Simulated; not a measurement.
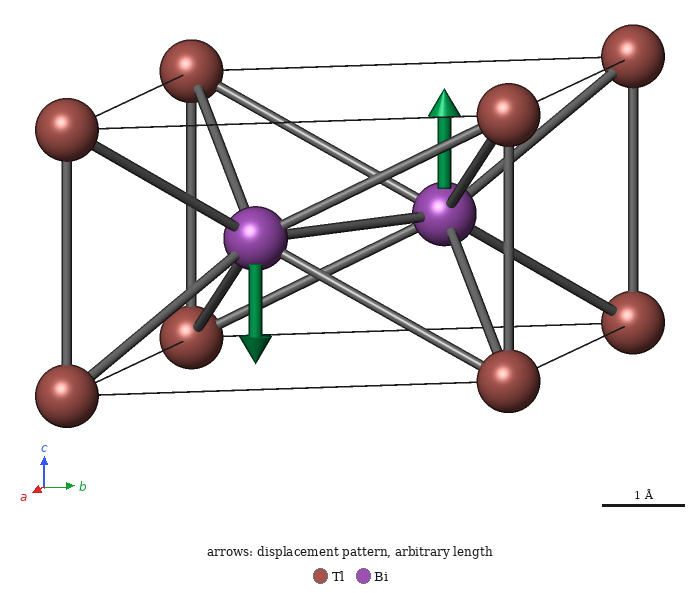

The lowest optical mode of crystalline TlBi2, space group P6/mmm (No. 191), at the zone centre. Displacements are drawn as green arrows; their common scale and sign are arbitrary. Style: ball-and-stick. Shown: the cell of the calculation, slightly off an axis.

All numbers below come from DFT LDA, scalar-relativistic, plane waves, PAW.

Input
```yaml
crystal:
  lattice:
    - [5.5872567706, 0.0, 0.0]
    - [-2.7936283853, 4.8387063008, 0.0]
    - [0.0, 0.0, 3.2961253004]
  atoms:
    - { symbol: Tl, position: [0.0, 0.0, 0.0] }
    - { symbol: Bi, position: [0.6666666667, 0.3333333333, 0.5] }
    - { symbol: Bi, position: [0.3333333333, 0.6666666667, 0.5] }
basis:
  ecutwfc: 420
kpoints:
  mp_grid: { grid: [12, 12, 12] }
hamiltonian:
  xc: lda
scf:
  occupations: { method: fermi_dirac, width: 0.15 }
output:
  eigenvalues: true
phonons:
  method: dfpt
  eigenvectors: true
```

Launched with:
```bash
dft run input.yaml --threads 1 --pin off --max-ram 3072MiB --backend cpu --events-out ev --progress --plain --runs-dir out
```

The frequencies depend somewhat on the k-mesh and the smearing.

**Is the structure stable against all modes at this point?**

Yes: this softest mode has a real frequency, and so have all others here. That speaks for this wave vector alone: the rest of the zone isn't judged here. This is the B₁g mode at 27 cm⁻¹, the lowest optical level, silent by symmetry (neither infrared- nor Raman-active). The Tl atoms stay at rest; all motion is along c; atoms of one kind move against one another, with no net shift of their sublattice.

Cost: the LDA phonon run behind this took 5.8 min (wall time) on one thread of Arm Neoverse V1, with a peak memory of 2.1 GiB. The host was shared, and the program was a development build.
